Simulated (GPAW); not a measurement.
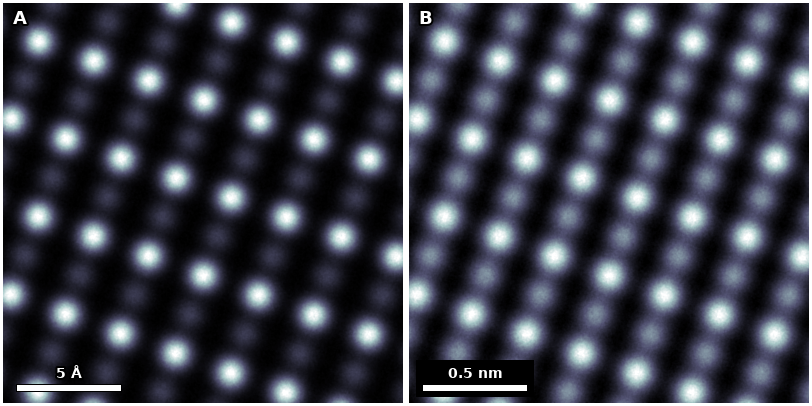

Two simulated images of the same area of TlBr (Pm-3m, No. 221) along [110], with a probe of 1.18 Å. One is incoherent Z contrast (Z^1.6 per atom), the other the projected potential of neutral atoms blurred by the probe (iDPC-like, thin sample). Brightness is counted from the darkest point of the image. Shot noise was added. Structure: an entry of the Crystallography Open Database, as set up for an electronic-structure calculation.

Which panel is which, and how can one tell?

Answer. A is the Z-contrast image and B the potential image. The columns of 1 Br per repeat reach about 25 % of the brightest peak (1 Tl) in A but about 57 % in B, mainly since the potential grows much more slowly with atomic number.

Cost: the PBE single point behind this (2 atoms in its input) took 14 s of wall time on one thread of Arm Neoverse V1. The host was shared with other jobs, which can slow a run.
